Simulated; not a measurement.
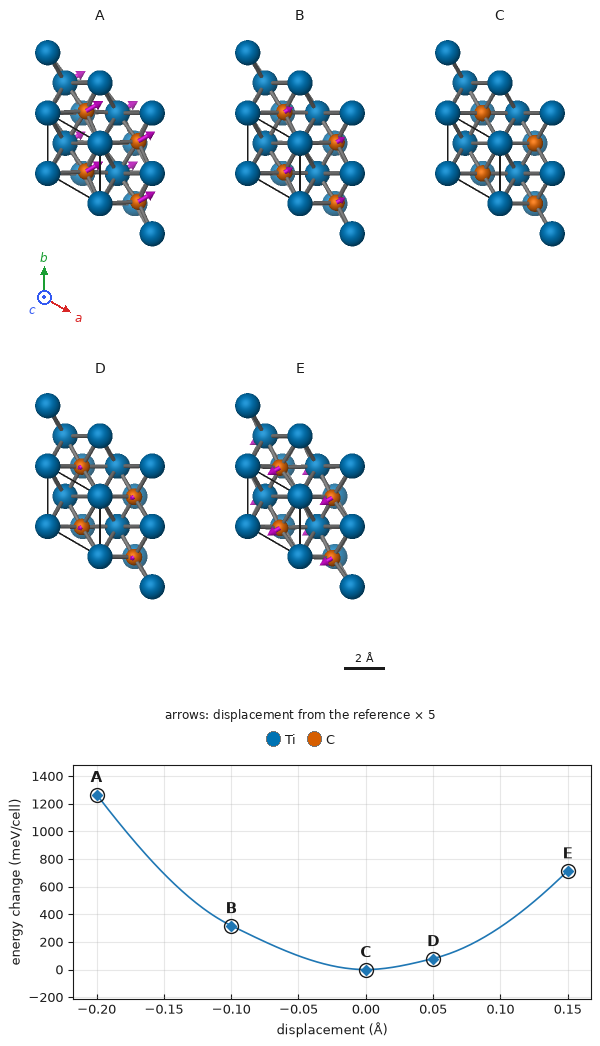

A scan of crystalline Ti3C2 (P6_3/mmc): the whole C sublattice is shifted rigidly, towards the nearest copy of atom 7 (C) at 3.042 Å, all else fixed. The lettered frames are marked on the plot. The picture is a ball-and-stick view of the cell of the calculation, repeated 2 × 2 × 1 with one cell outlined, seen along the c axis. Purple arrows: displacements from the reference.

Method: DFT PBEsol, scalar-relativistic, plane waves, PAW. Settings: plane-wave cutoff 420 eV; k-point mesh 18 × 18 × 4; occupations gaussian; smearing width 0.15 eV; no spin polarisation. Energies (free energies at the smearing named) are counted from the relaxed crystal.

**Read off the main features of the energy profile.**

The lowest computed point lies at the displacement 0.00 Å (0 meV/cell). At the ends of the scan the energy is 1267 meV/cell (−0.20 Å) and 715 meV/cell (0.15 Å). A fit over the points gives a curvature at zero of about 63 eV/Å² per cell. At the highest point the shortest interatomic distance is 1.91 Å, against 2.05 Å in the reference. The distortion takes the space group from P6_3/mmc to Ama2.

The computed points:

```tsv
displacement (Å)	energy change (meV/cell)
−0.20	1267
−0.10	318
0.00	0
0.05	80
0.15	715
```

Timing: 5 of the runs behind this (PBEsol single point; inputs of 10 atoms) took 24 to 98 s of wall time each (median 80 s), on 2 threads of Arm Neoverse V2 or Intel Xeon Platinum 8488C (Sapphire Rapids). Launch command: `dft run input.yaml --threads 2 --pin off --max-ram 5120MiB --backend cpu --events-out ev --progress --plain --runs-dir out`. The hosts were shared with other jobs. The program was a development build.
